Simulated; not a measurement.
## NbSiAs: an electron-density study

Space group P4/nmm; not relaxed (largest force 0.3 eV/Å); the calculation finds a residual pressure of about 3 GPa at this fixed cell.

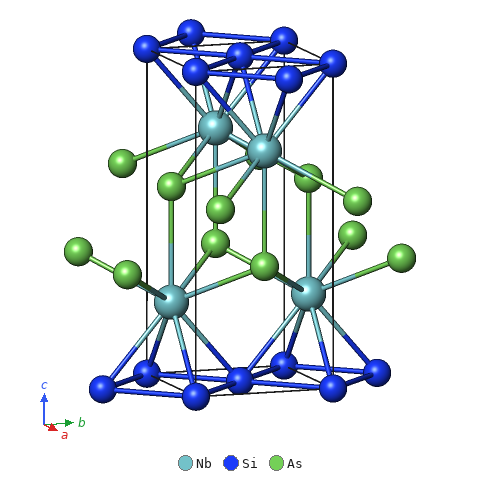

The conventional cell.

```
Nb Si As
1.0
     3.49080    0.00000    0.00000
     0.00000    3.49080    0.00000
     0.00000    0.00000    7.89920
Nb Si As
2 2 2
Cartesian
  1.7454 0.0000 2.0206
  0.0000 1.7454 5.8786
  0.0000 0.0000 0.0000
  1.7454 1.7454 0.0000
  1.7454 0.0000 4.8319
  0.0000 1.7454 3.0673
```

Method: DFT PBE, scalar-relativistic, plane waves, PAW.

Core electrons are frozen (PAW), so the maps are meaningful between the atoms, not at the nuclei.

Part 1: Bonding charge

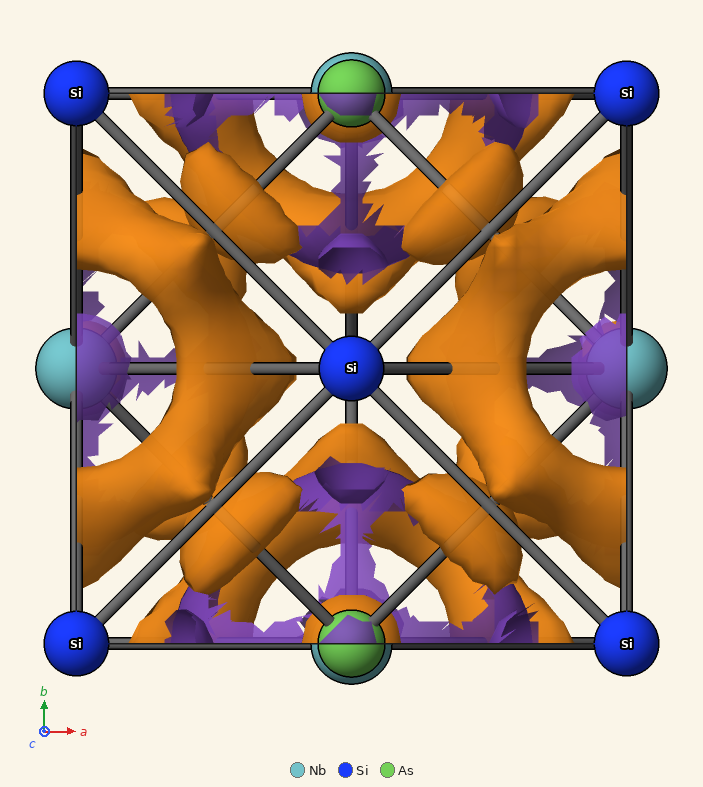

Deformation density (self-consistent density less superposed neutral spherical atoms): orange surfaces at +0.06 and purple ones at −0.06 e/Å³, in the conventional cell seen along the c axis (the regions close to the nuclei are left out). Cores are masked to 1.0 Å (Nb), 0.8 Å (Si) and 0.8 Å (As).

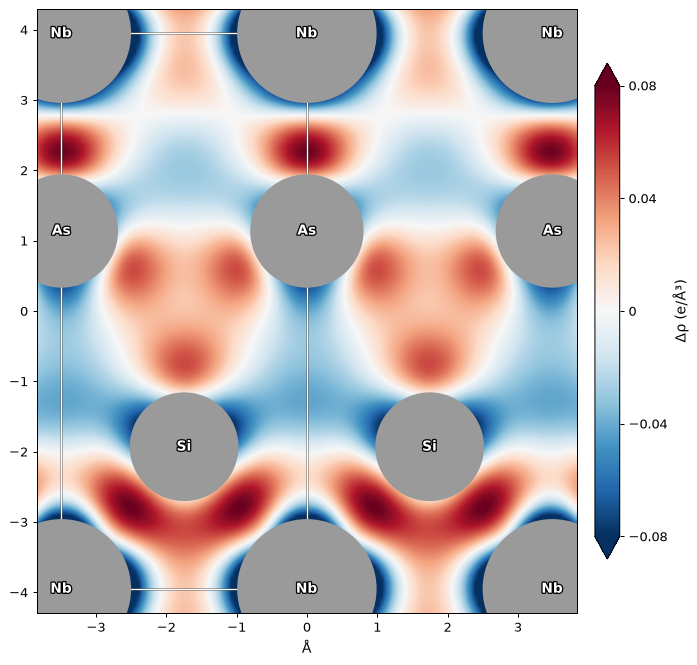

The same field as a map on the (010) plane of the conventional cell, with grey discs over the atomic cores.

What does the deformation density say about the bonding?

Answer. Si–Si (2.47 Å): Δρ is +0.06 e/Å³ at the midpoint (this contact isn't in the plane drawn). Nb–Si (2.67 Å): Δρ is +0.07 e/Å³ at the midpoint. As–Nb (2.68 Å): Δρ is +0.07 e/Å³ at the midpoint, with a peak of 0.08 e/Å³ 1.1 Å from As: bond charge of a polar bond (this contact isn't in the plane drawn). Nb–Nb (3.49 Å): Δρ is +0.02 e/Å³ at the midpoint. Over the whole cell, outside the masked cores, the largest gain, 0.08 e/Å³, lies 1.1 Å from an arsenic nucleus and 1.6 Å from a niobium one, and the largest loss lies at the edge of the masked core of Nb. The rearranged charge, half the integral of |Δρ|, is about 0.25 e an atom. Bader charges: Nb +1.04, Si −0.36 and As −0.69 e.

Part 2: States by energy

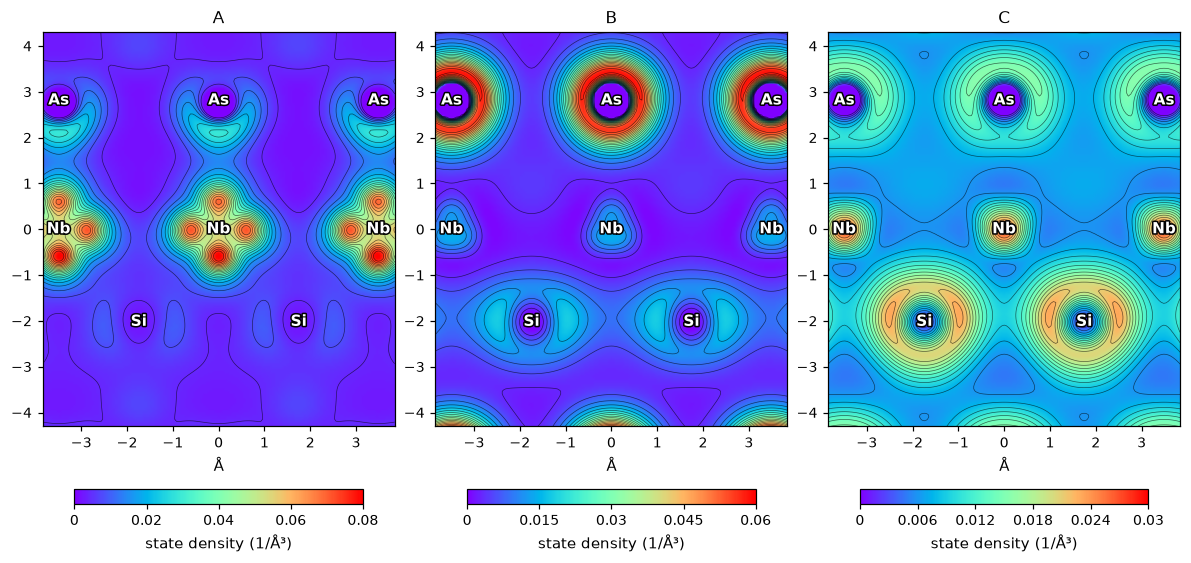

NbSiAs: densities of the states in three energy windows, on the (100) plane of the conventional cell.

Match the panels to the energy ranges (zero at the Fermi level): −13.8 to −9.2 eV, −9.2 to −4.6 eV and 0.0 to +1.2 eV.

Answer. Panel A: 0.0 to +1.2 eV, the empty states just over the Fermi level, mainly Nb 4d (60 %), As 4p (15 %) and Si 3p (15 %).
Panel B: −13.8 to −9.2 eV, the lower third of the occupied valence band, mainly As 4s (50 %), Si 3s (15 %) and Nb 4d (10 %).
Panel C: −9.2 to −4.6 eV, the middle third of the occupied valence band, mainly As 4p (30 %), Si 3p (25 %) and Nb 4d (20 %).
The characters are Löwdin shares on a minimal set of atomic orbitals.

Part 3: Moving an atom

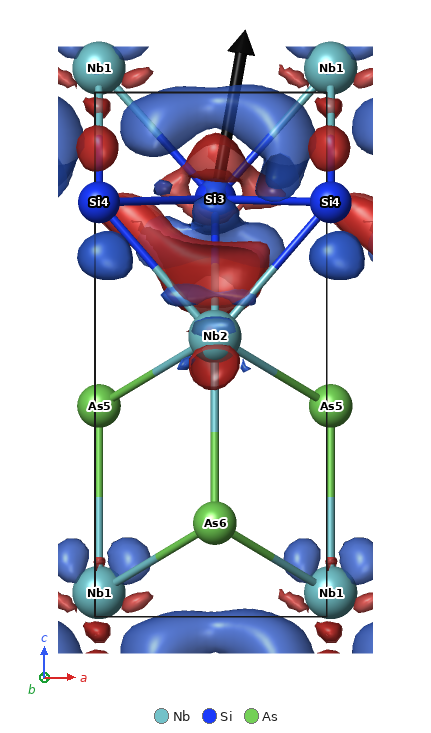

Si3 was moved by 0.05 Å roughly along [0 0 1] in the axes of the cell drawn (arrow, not to scale). Change of the density less the rigid motion of the neutral atom's own density: blue surfaces at +0.002 and red ones at −0.002 e/Å³, in the cell of the calculation (origin moved) seen along the b axis.

Not relaxed before the move (largest force component 0.3 eV/Å).

Describe the electronic response.

Answer. About 0.04 e is rearranged in the cell. Outside the cores the largest gain, 0.008 e/Å³, lies 1.2 Å from a niobium nucleus and 1.4 Å from a silicon one, and the largest loss, 0.007 e/Å³, lies 1.2 Å from a niobium nucleus and 1.5 Å from a silicon one.

What restoring force does the calculation give for this move?

Answer. The force on it changes by 0.54 eV/Å along the move, against it: a stiffness of about 11 eV/Å² for this sublattice shift.

Part 4: Putting it together

Charge passes from Nb (Pauling electronegativity 1.60, the largest loss an atom) to As (2.18, the largest gain), the direction that the scale predicts; the Bader charges fall short of whole formal charges, as they usually do.

Cost: 3 timed runs behind this (inputs of 6 atoms) needed 5.4 to 40 s of wall time each, on 2 threads of Intel Xeon 6975P-C (Granite Rapids). Launch command: `dft run input.yaml --threads 2 --pin off --max-ram 4096MiB --backend cpu --events-out ev --progress --plain --runs-dir out`. The hosts were shared, so the times are rough. The program was a development build.
